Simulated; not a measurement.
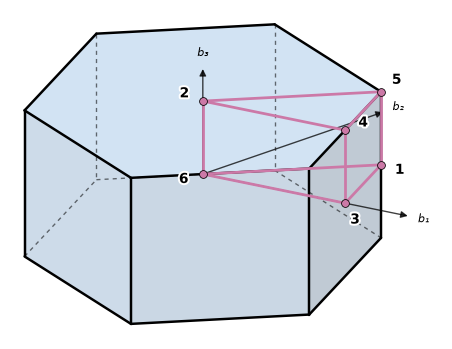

The first Brillouin zone of a primitive hexagonal lattice (hP; extended symbol hP2) is drawn with its special points numbered. Crystal: BPt, the input geometry of an electronic-structure calculation (not necessarily at equilibrium). The drawing is computed from the coordinates (standard cell, symmetry found to 0.002 Å).

a = 3.229 Å, b = 3.229 Å, c = 5.261 Å, α = 90.00°, β = 90.00°, γ = 120.00°.

Labels and path follow the convention of Hinuma et al. (2017), as computed by seekpath; the arrows show the directions of the reciprocal primitive vectors b₁, b₂, b₃, in which coordinates are given.

Question: Give the label and coordinates of each numbered point.

Answer:
| no. | label | coordinates |
| --- | --- | --- |
| 1 | K | (1/3, 1/3, 0) |
| 2 | A | (0, 0, 1/2) |
| 3 | M | (1/2, 0, 0) |
| 4 | L | (1/2, 0, 1/2) |
| 5 | H | (1/3, 1/3, 1/2) |
| 6 | Γ | (0, 0, 0) |

The calculation behind this (4 atoms in its input) needed 41 s of wall time on one thread (processor not recorded). Launch command: `dft run input.yaml --threads 1 --pin off --max-ram 4096MiB --backend cpu --events-out ev --progress --plain --runs-dir out`. The program was a development build.
